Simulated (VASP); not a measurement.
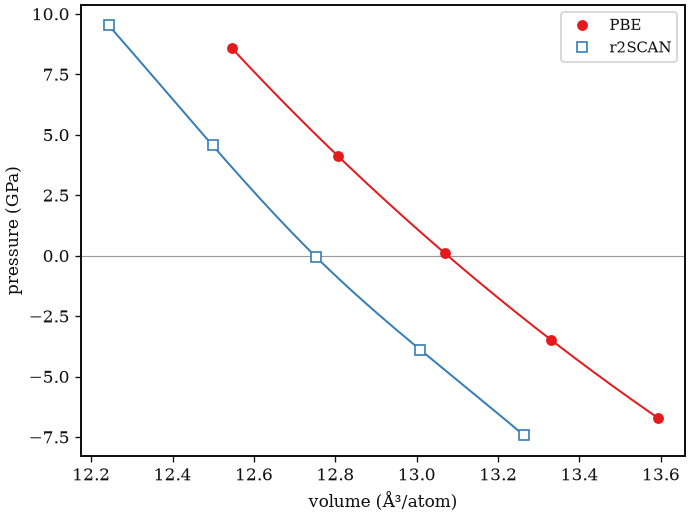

Plotted: pressure against volume, with one curve for each functional, for KTaO₃ (space group Pm-3m).

Method: plane-wave DFT, no spin polarisation; energies at scaled volumes of the given cell, shape and fractions fixed, counted from the fit's minimum, third-order Birch-Murnaghan fit (VASP 6.6.1). All runs: no spin polarisation.

k mesh 6×6×6; occupations Gaussian; smearing width 0.02 eV; potentials VASP PAW PBE potentials, recommended; wave cutoff 520 eV.

Give the values behind the plot as a table.

PBE:
```csv
volume (Å³/atom),pressure (GPa)
12.55,8.57
12.81,4.10
13.07,0.10
13.33,-3.49
13.59,-6.70
```

r2SCAN:
```csv
volume (Å³/atom),pressure (GPa)
12.24,9.52
12.50,4.56
12.75,-0.07
13.01,-3.89
13.26,-7.44
```

Time and hardware: 12 timed runs behind this (inputs of 5 atoms) needed 24 s to 5.9 min of wall time each (median 70 s), on 2 MPI ranks of Intel Xeon Platinum 8375C (Ice Lake) or Intel Xeon Platinum 8488C (Sapphire Rapids). The hosts were shared with other jobs.
